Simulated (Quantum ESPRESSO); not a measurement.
System: Br, space group Cmce (No. 64), 4 atoms in the primitive cell; a = 4.06 Å, b = 4.06 Å, c = 8.64 Å, α = 90.00°, β = 90.00°, γ = 69.26°. Run without spin-orbit coupling: PBEsol, PseudoDojo 0.4.1 SR PBEsol standard, 7×7×3 k mesh, 626 eV cutoff, Fermi-Dirac smearing of 0.05 eV (Quantum ESPRESSO). Run with it: PBEsol, PseudoDojo 0.4 FR PBEsol standard, 5×5×2 k mesh, 626 eV cutoff, Fermi-Dirac smearing of 0.05 eV (Quantum ESPRESSO 7.5). Neither carries moments.

Without spin-orbit coupling the direct gap is 1.88 eV at Γ.

What does spin-orbit coupling change near the gap?

Answer. The vertical gap goes from 1.88 to 1.81 eV at Γ.

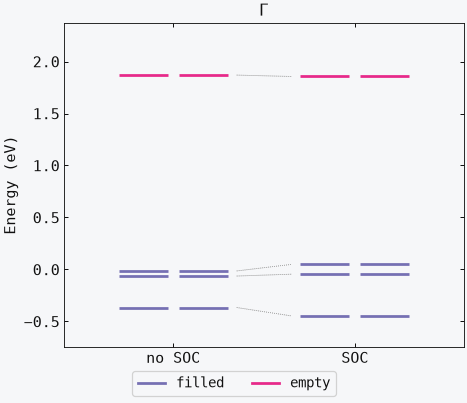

Levels at Γ, each bar one state with spin counted. Zero is the valence top without spin-orbit coupling, and the two sets are aligned on the mean of the six top valence states at Γ.

The two runs use different potential files, which adds a little to the differences. LDA, GGA and most meta-GGA functionals understate gaps.

Wall-clock times with 4 atoms in the input: PBEsol single point, 55 s on one thread of Intel Xeon Platinum 8259CL (Skylake/Cascade Lake); PBEsol single point with spin-orbit coupling, 1.8 min on one thread of Intel Xeon at 2.6 GHz (Ice Lake). This isn't a like-for-like benchmark. The hosts were shared with other jobs, which can slow a run.
